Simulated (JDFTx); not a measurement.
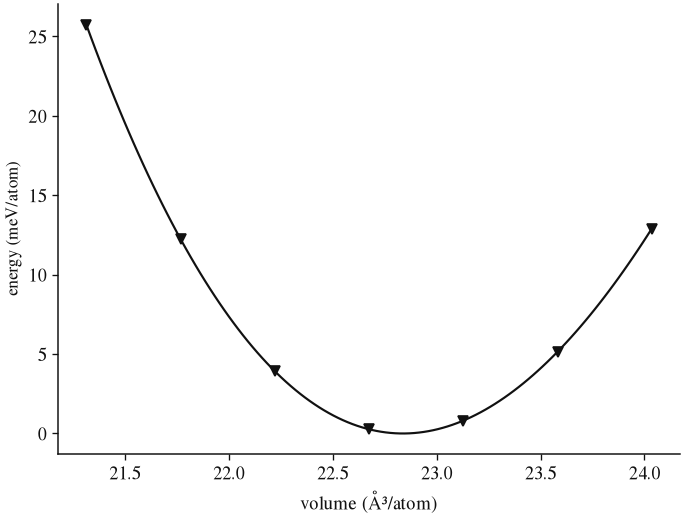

Plotted: energy against volume.

Calculation (JDFTx 1.7.0 (patched build)): plane-wave DFT, no spin polarisation; energies at scaled volumes of the given cell, shape and fractions fixed, counted from the fit's minimum, third-order Birch-Murnaghan fit. Level: PBEsol.

For which of these solids was it computed?
A. AlAs, F-43m (No. 216)
B. SnSe₂, P-3m1 (No. 164)
C. NaCl, Fm-3m (No. 225)

A, AlAs: energy from 0.26 meV/atom to 25.75 meV/atom, V0 22.84 Å³/atom, B0 72 GPa. The others give: NaCl, energy from 0.13 meV/atom to 9.32 meV/atom, V0 22 Å³/atom, B0 25.9 GPa; SnSe₂, energy from 0.00 meV/atom to 59.73 meV/atom, V0 26.74 Å³/atom, B0 64.6 GPa.

For SnSe₂, limits of the calculation: the atomic fractions, and in a volume scan the shape, are frozen while scaling, which makes layered, chain and framework solids too stiff.
